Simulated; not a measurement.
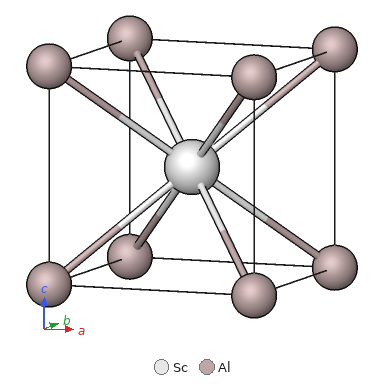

System: ScAl, space group Pm-3m (No. 221). The picture shows the cell.

Starting cell:
```yaml
crystal:
  lattice:
    - [3.37910, 0.00000, 0.00000]
    - [0.00000, 3.37910, 0.00000]
    - [0.00000, 0.00000, 3.37910]
  atoms:
    - { symbol: Sc, position: [0.50000, 0.50000, 0.50000] }
    - { symbol: Al, position: [0.00000, 0.00000, 0.00000] }
```

One of the inputs:
```
crystal:
  lattice:
    - [3.3790994156, 0.0, 0.0]
    - [0.0, 3.3790994156, 0.0]
    - [0.0, 0.0, 3.3790994156]
  atoms:
    - { symbol: Sc, position: [0.5, 0.5, 0.5] }
    - { symbol: Al, position: [0.0, 0.0, 0.0] }
basis:
  ecutwfc: 420
kpoints:
  mp_grid: { grid: [12, 12, 12] }
hamiltonian:
  xc: pbe
scf:
  occupations: { method: gaussian, width: 0.1 }
output:
  forces: true
  stress: true
  eigenvalues: true
```

How it was computed, with an electronic-structure code: energy, stress and cell of a relaxed crystal along a series of strains, atoms and what the cell freedom names relaxed within the symmetry; plane waves with PAW datasets, Γ-centred k mesh; energies extrapolated to zero smearing. Level: PBE, no spin polarisation.

- wave cutoff: 420 eV
- k mesh: 12×12×12
- occupations: Gaussian
- smearing width: 0.1 eV
- strain kind: biaxial in the ab plane
- cell freedom: length and tilt of c free

Describe the result: the energy change against strain. The strain takes the values −6, −4, −2, 0, 2, 4, 6 %.

The energy rises on both sides of the starting structure, which is therefore the lowest of these points. The energy change is 4.37 meV/atom at strain −6 % and 29.91 meV/atom at 6 %; the lowest computed point is at strain 0 % (0.00 meV/atom); the curve passes over a maximum at −4 % (5.73 meV/atom) and turns down again towards the edge of the range. The solid is metallic at every point.

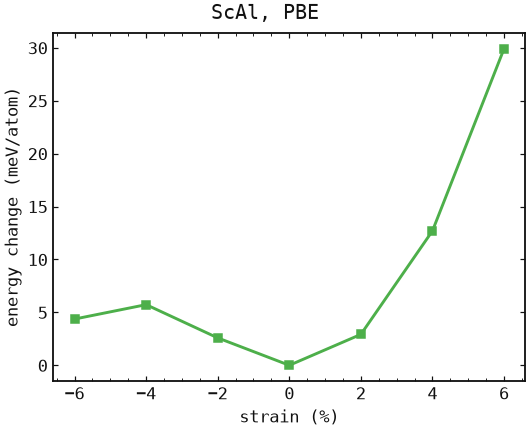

Note: stress is not monotonic along the series.

Wall times with 2 atoms in the input: PBE single point, 1.9 s; PBE cell relaxation (6 runs), 12 to 30 s each. They ran on one thread (processor not recorded). This isn't a like-for-like benchmark. The program was a development build.
